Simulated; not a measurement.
The coordinates of a crystal:

```
Te Cu Na O
1.0
     5.70594    0.00000    0.00000
     0.00000    8.67516    0.00000
    -2.39058    0.00000    5.43558
Te Cu Na O
2 4 4 12
Direct
  0.00000 0.00000 0.00000
  0.50000 0.50000 0.00000
  0.50000 0.16475 0.00000
  0.50000 0.83525 0.00000
  0.00000 0.66475 0.00000
  0.00000 0.33525 0.00000
  0.50000 0.68392 0.50000
  0.50000 0.31608 0.50000
  0.00000 0.18392 0.50000
  0.00000 0.81608 0.50000
  0.19360 0.16320 0.21210
  0.80640 0.16320 0.78790
  0.80640 0.83680 0.78790
  0.19360 0.83680 0.21210
  0.75740 0.00000 0.16400
  0.24260 0.00000 0.83600
  0.69360 0.66320 0.21210
  0.30640 0.66320 0.78790
  0.30640 0.33680 0.78790
  0.69360 0.33680 0.21210
  0.25740 0.50000 0.16400
  0.74260 0.50000 0.83600
```

What crystal do these data define?

Answer. Chemical formula Na2Cu2TeO6. Space group: C2/m (No. 12). Lattice: base-centred monoclinic. Cell content 4 Na, 4 Cu, 2 Te, 12 O; Z = 2. The numbers of neighbours within bonding distance are Na 6, Cu 4, Te 6 and O 4 to 5 (mean 4.3). Some metal-metal contacts may not be counted.

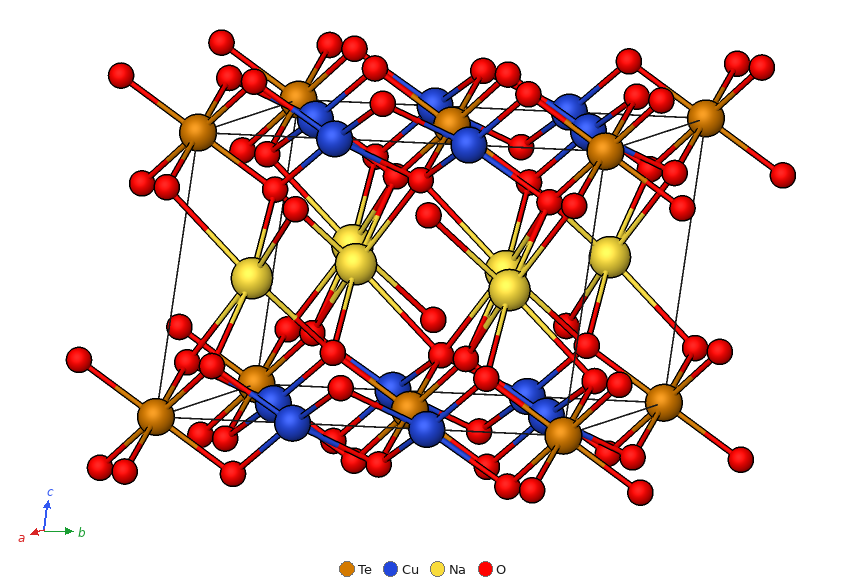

The figure gives a ball-and-stick picture of the atoms, viewed slightly off an axis. The conventional unit cell is drawn as a box. A few atoms beyond the faces are included.

The geometry is that of a measured structure from the Crystallography Open Database, without relaxation. A calculation with the program used it as input.

The run behind this (11 atoms in its input) took 30 s on one thread of Intel Xeon Platinum 8488C (Sapphire Rapids), with a peak memory of 0.74 GiB. Launch command: `dft run input.yaml --threads 1 --pin off --max-ram 2560MiB --backend cpu --events-out ev --progress --plain --runs-dir out`. The host was shared, and the program was a development build.
